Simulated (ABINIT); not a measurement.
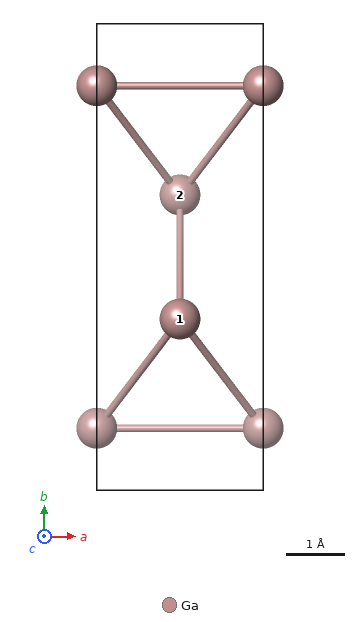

**Figure 1.** The structure as given in the input (ball-and-stick view of the cell 2 times as large as that of the calculation, set on its symmetry axes, along the c axis; atoms are numbered from 1 in the order of the input). An atom can appear more than once, as a periodic image.

## Optical-spectrum calculation of Ga (part 1 of 2)

System: Ga (Cmcm, 2 atoms in the cell).
Method: Kohn-Sham DFT of a periodic cell, PBEsol, PseudoDojo NC SR PBEsol v0.4.1 standard, no spin polarisation (ABINIT 10.8.3).

The structure derives from an entry of the Crystallography Open Database.

### Output
```
.Version 10.8.3 of ABINIT
 DATASET    1 : space group Cm c m (# 63); Bravais oC (1-face-center ortho.)
================================================================================
 Values of the parameters that define the memory need for DATASET  1.
     intxc =       0    ionmov =       0      iscf =       7    lmnmax =       6
     lnmax =       6     mgfft =      48  mpssoang =       3    mqgrid =    3001
     natom =       2  nloc_mem =       1    nspden =       1   nspinor =       1
    nsppol =       1      nsym =       8    n1xccc =    2501    ntypat =       1
    occopt =       3   xclevel =       2
       mpw =        2640          nfft =       82944          nkpt =         511
================================================================================
================================================================================

 DATASET    2 : space group Cm c m (# 63); Bravais oC (1-face-center ortho.)
================================================================================
 Values of the parameters that define the memory need for DATASET  2.
     intxc =       0    ionmov =       0      iscf =      -3    lmnmax =       6
     lnmax =       6     mgfft =      48  mpssoang =       3    mqgrid =    3001
     natom =       2  nloc_mem =       1    nspden =       1   nspinor =       1
    nsppol =       1      nsym =       8    n1xccc =    2501    ntypat =       1
    occopt =       3   xclevel =       2
       mpw =        2640          nfft =       82944          nkpt =         511
================================================================================
================================================================================

 DATASET    3 : space group Cm c m (# 63); Bravais oC (1-face-center ortho.)
================================================================================
 Values of the parameters that define the memory need for DATASET  3.
     intxc =       0    ionmov =       0      iscf =       7    lmnmax =       6
     lnmax =       6     mgfft =      48  mpssoang =       3    mqgrid =    3001
     natom =       2  nloc_mem =       1    nspden =       1   nspinor =       1
    nsppol =       1      nsym =       8    n1xccc =    2501    ntypat =       1
    occopt =       3   xclevel =       2
       mpw =        2640          nfft =       82944          nkpt =         511
================================================================================
================================================================================

--------------------------------------------------------------------------------
------------- Echo of variables that govern the present computation ------------
--------------------------------------------------------------------------------
 -outvars: echo values of preprocessed input variables --------
            acell      8.1558103505E+00  8.1558103505E+00  5.9904318151E+00 Bohr
              amu      6.97230000E+01
          chkprim           0
      chksymtnons           0
             ecut      3.60000000E+01 Hartree
           getden1          0
           getden2          1
           getden3          0
           getwfk1          0
           getwfk2          0
           getwfk3          2
             iscf1          7
             iscf2         -3
             iscf3          7
                       outvar_i_n : Printing only first  50 k-points.
              ixc     -116133
           jdtset        1    2    3
                       outvar_i_n : Printing only first  50 k-points.
         kptrlatt       16    0    0      0   16    0      0    0   12
          kptrlen      7.18851818E+01
            natom           2
            nband1         17
            nband2         23
            nband3         19
           nbdbuf1          0
           nbdbuf2          4
           nbdbuf3          0
           ndtset           3
            ngfft          48      48      36
             nkpt         511
            nstep1         80
            nstep2        120
            nstep3         80
             nsym           8
           ntypat           1
                       prtocc : prtvol=0, do not print more k-points.
                       prtocc : prtvol=0, do not print more k-points.
                       prtocc : prtvol=0, do not print more k-points.
           occopt           3
        optdriver1          0
        optdriver2          0
        optdriver3          8
           prtden1          1
           prtden2          0
           prtden3          1
        prtebands           0
           prteig           0
           prtevk1          0
           prtevk2          0
           prtevk3          1
            prtwf1          0
            prtwf2          1
            prtwf3          1
            rprim      3.3596942090E-01 -9.4187289390E-01  0.0000000000E+00
                       3.3596942090E-01  9.4187289390E-01  0.0000000000E+00
                       0.0000000000E+00  0.0000000000E+00  1.0000000000E+00
          spgroup          63
           tolsym      1.00000000E-06
           tolvrs1     1.00000000E-12
           tolvrs2     0.00000000E+00
           tolvrs3     0.00000000E+00
           tolwfr1     0.00000000E+00
           tolwfr2     1.00000000E-12
           tolwfr3     0.00000000E+00
           tsmear      4.99790782E-03 Hartree
            typat      1  1
         wfk_task1          0
         wfk_task2          0
         wfk_task3          7
                       outvars : Printing only first  50 k-points.
           xangst      1.4499999989E+00  2.9837099981E+00  2.3774999984E+00
                       1.4499999989E+00 -2.9837099981E+00  7.9249999947E-01
            xcart      2.7401028804E+00  5.6383947355E+00  4.4928238613E+00
                       2.7401028804E+00 -5.6383947355E+00  1.4976079538E+00
             xred      1.3300000000E-01  8.6700000000E-01  7.5000000000E-01
                       8.6700000000E-01  1.3300000000E-01  2.5000000000E-01
            znucl       31.00000

================================================================================

 chkinp: Checking input parameters for consistency, jdtset=   1.

 chkinp: Checking input parameters for consistency, jdtset=   2.

 chkinp: Checking input parameters for consistency, jdtset=   3.

================================================================================
== DATASET  1 ==================================================================

--- !DatasetInfo
iteration_state: {dtset: 1, }
dimensions: {natom: 2, nkpt: 511, mband: 17, nsppol: 1, nspinor: 1, nspden: 1, mpw: 2640, }
cutoff_energies: {ecut:  36.0, pawecutdg:  -1.0, }
electrons: {nelect:   2.60000000E+01, charge:   0.00000000E+00, occopt:   3.00000000E+00, tsmear:   4.99790782E-03, }
meta: {optdriver: 0, ionmov: 0, optcell: 0, iscf: 7, paral_kgb: 0, }
...

 Real(R)+Recip(G) space primitive vectors, cartesian coordinates (Bohr,Bohr^-1):
 R(1)=  2.7401029 -7.6817367  0.0000000  G(1)=  0.1824749 -0.0650894  0.0000000
 R(2)=  2.7401029  7.6817367  0.0000000  G(2)=  0.1824749  0.0650894  0.0000000
 R(3)=  0.0000000  0.0000000  5.9904318  G(3)=  0.0000000  0.0000000  0.1669329
 Unit cell volume ucvol=  2.5218219E+02 bohr^3
 Angles (23,13,12)=  9.00000000E+01  9.00000000E+01  1.40737003E+02 degrees

 getcut: wavevector=  0.0000  0.0000  0.0000  ngfft=  48  48  36
         ecut(hartree)=     36.000   => boxcut(ratio)=   2.17983

--- Pseudopotential description ------------------------------------------------
- pspini: atom type   1  psp file is ./Ga.upf
  31.00000  13.00000  180301                  znucl, zion, pspdat
12 -116133 2 -1 1902                          pspcod,pspxc,lmax,lloc,mmax
     nproj     2     2     2

   1.27450386E+03                                ecore*ucvol(ha*bohr**3)
--------------------------------------------------------------------------------

================================================================================

--- !BeginCycle
iteration_state: {dtset: 1, }
solver: {iscf: 7, nstep: 80, nline: 4, wfoptalg: 0, }
tolerances: {tolvrs: 1.00E-12, }
...

     iter   Etot(hartree)      deltaE(h)  residm     vres2
 ETOT  1  -150.93688505760    -1.509E+02 7.473E-01 4.939E+02
 ETOT  2  -152.60597128641    -1.669E+00 2.724E-01 5.821E+02
 ETOT  3  -152.68806955550    -8.210E-02 8.108E-02 8.785E+01
 ETOT  4  -152.69641351197    -8.344E-03 9.136E-02 2.931E+01
 ETOT  5  -152.70011656114    -3.703E-03 6.802E-03 3.298E+00
 ETOT  6  -152.70058244382    -4.659E-04 4.376E-03 3.754E-02
 ETOT  7  -152.70058653543    -4.092E-06 6.936E-04 8.401E-03
 ETOT  8  -152.70058773627    -1.201E-06 1.510E-03 6.868E-05
 ETOT  9  -152.70058774672    -1.045E-08 6.017E-04 2.553E-07
 ETOT 10  -152.70058774676    -4.346E-11 4.662E-04 4.346E-10
 ETOT 11  -152.70058774676    -3.155E-12 3.595E-04 5.356E-11
 ETOT 12  -152.70058774677    -1.563E-12 3.053E-04 5.137E-13

 At SCF step   12       vres2   =  5.14E-13 < tolvrs=  1.00E-12 =>converged.

 Cartesian components of stress tensor (hartree/bohr^3)
  sigma(1 1)=  1.89862327E-04  sigma(3 2)=  0.00000000E+00
  sigma(2 2)=  1.07297159E-04  sigma(3 1)=  0.00000000E+00
  sigma(3 3)=  8.53698387E-05  sigma(2 1)=  0.00000000E+00

--- !ResultsGS
iteration_state: {dtset: 1, }
comment   : Summary of ground state results
lattice_vectors:
- [  2.7401029,  -7.6817367,   0.0000000, ]
- [  2.7401029,   7.6817367,   0.0000000, ]
- [  0.0000000,   0.0000000,   5.9904318, ]
lattice_lengths: [   8.15581,    8.15581,    5.99043, ]
lattice_angles: [ 90.000,  90.000, 140.737, ] # degrees, (23, 13, 12)
lattice_volume:   2.5218219E+02
convergence: {deltae: -1.563E-12, res2:  5.137E-13, residm:  3.053E-04, diffor: null, }
etotal    :  -1.52700588E+02
entropy   :   0.00000000E+00
fermie    :   2.04339564E-01
cartesian_stress_tensor: # hartree/bohr^3
- [  1.89862327E-04,   0.00000000E+00,   0.00000000E+00, ]
- [  0.00000000E+00,   1.07297159E-04,   0.00000000E+00, ]
- [  0.00000000E+00,   0.00000000E+00,   8.53698387E-05, ]
pressure_GPa:  -3.7515E+00
xred      :
- [  1.3300E-01,   8.6700E-01,   7.5000E-01, Ga]
- [  8.6700E-01,   1.3300E-01,   2.5000E-01, Ga]
cartesian_forces: # hartree/bohr
- [ -1.00656747E-18,  -3.93239984E-03,   1.58024182E-30, ]
- [  1.00656747E-18,   3.93239984E-03,  -1.58024182E-30, ]
force_length_stats: {min:   3.93239984E-03, max:   3.93239984E-03, mean:   3.93239984E-03, }
...

 Integrated electronic density in atomic spheres:
 ------------------------------------------------
 Atom  Sphere_radius  Integrated_density
    1        2.00000         10.78124963
    2        2.00000         10.78124963
================================================================================

 ----iterations are completed or convergence reached----

 Mean square residual over all n,k,spin=   22.022E-08; max=  30.534E-05
 reduced coordinates (array xred) for    2 atoms
       0.133000000000      0.867000000000      0.750000000000
       0.867000000000      0.133000000000      0.250000000000
 rms dE/dt=  2.4664E-02; max dE/dt=  3.0208E-02; dE/dt below (all hartree)
    1      -0.030207660129      0.030207660129     -0.000000000000
    2       0.030207660129     -0.030207660129      0.000000000000

 cartesian coordinates (angstrom) at end:
    1      1.44999999886832     2.98370999810060     2.37749999840149
    2      1.44999999886832    -2.98370999810060     0.79249999946716
```
